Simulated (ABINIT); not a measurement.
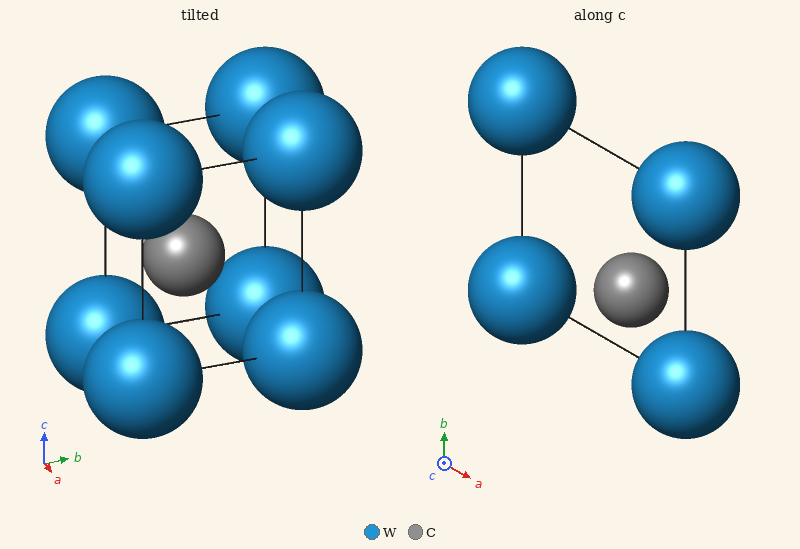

WC, tungsten carbide (WC) type, space group P-6m2 (No. 187), a = 2.907 Å, b = 2.907 Å, c = 2.837 Å, α = 90.00°, β = 90.00°, γ = 120.00°. We look at a spheres-only model of the crystal slightly off an axis and along the c axis. The conventional unit cell is outlined; an atom on or near a face, edge or corner is repeated at each equivalent position. This one geometry was run with nine functionals. The cell is a structure as deposited in the Crystallography Open Database.

Alike in all runs: ABINIT 10.8.3 (patched build); potentials JTH PAW PBE v2.0; cutoff 626 eV; k mesh 10 × 10 × 9 on the run's cell of 2 atoms; occupations fermi-dirac, width 0.05 eV; no spin polarisation; no spin-orbit coupling. All runs are metallic.

| level | pressure (GPa) |
| --- | --- |
| AM05 | -5.1 |
| SCAN | -2.2 |
| PBEsol | -2.7 |
| revPBE | 9.2 |
| LDA | ? |
| BLYP | 18.7 |
| r2SCAN | 3.3 |
| PBE | 6.0 |
| PW91 | 6.4 |

Question: Fill in the row of LDA.

Answer: Pressure -8.9 GPa. That is the lowest pressure of all.

Question: Order the levels by the equilibrium volume that these pressures point to, smallest first.

Answer: LDA (-8.9 GPa), AM05 (-5.1 GPa), PBEsol (-2.7 GPa), SCAN (-2.2 GPa), r2SCAN (3.3 GPa), PBE (6.0 GPa), PW91 (6.4 GPa), revPBE (9.2 GPa), BLYP (18.7 GPa). A higher pressure at one volume points to a larger equilibrium volume, as long as the bulk moduli are alike; rows a few tenths of a GPa apart can't be told apart.

Notes on single rows: SCAN and r2SCAN: totals of a meta-GGA on PAW files have another zero than those of a GGA.

Caveat: rows whose functional differs from that of their potentials carry a shift in pressure and volume, which can reorder them; spin-orbit coupling is left out, which matters for W, if less for volumes and forces than for levels.

Time and hardware: 9 timed runs behind this (inputs of 2 atoms) needed 29 to 98 s of wall time each (median 34 s), on one thread of Arm Neoverse V2. For example: LDA band structure, 29 s; PBE band structure, 30 s; BLYP band structure, 33 s; AM05 band structure, 35 s; PW91 band structure, 36 s; r2SCAN band structure, 98 s. Launch command: `abinit run.abi > log 2>&1`. The times give a sense of scale, and aren't a controlled comparison. The hosts were shared with other jobs.
